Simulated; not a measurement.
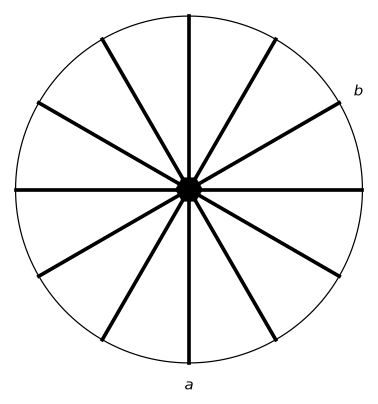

Stereographic projection: heavy lines are mirror planes (a heavy rim: a mirror in the plane of the page); lens, triangle, square and hexagon are 2-, 3-, 4- and 6-fold axes, a lens in an open square is −4, a triangle in an open hexagon −6; thin dashed diameters join the ends of axes that lie in the page; a small open circle marks inversion. The c axis points at the viewer. Computed from the symmetry operations of a computed or model structure of composition AlP.

**Identify the point group and its elements.**

6mm (C6v), order 12, hexagonal system: one sixfold axis, six mirror planes.

**Can such a crystal be piezoelectric, pyroelectric or chiral?**

It is not centrosymmetric; polar, so pyroelectricity and piezoelectricity are allowed; it is not chiral.

Run time: the PBE single point behind this (8 atoms in its input) needed 12 s of wall time on 2 threads of Arm Neoverse V1, with a peak memory of 0.44 GiB. The host was shared, and the program was a development build.
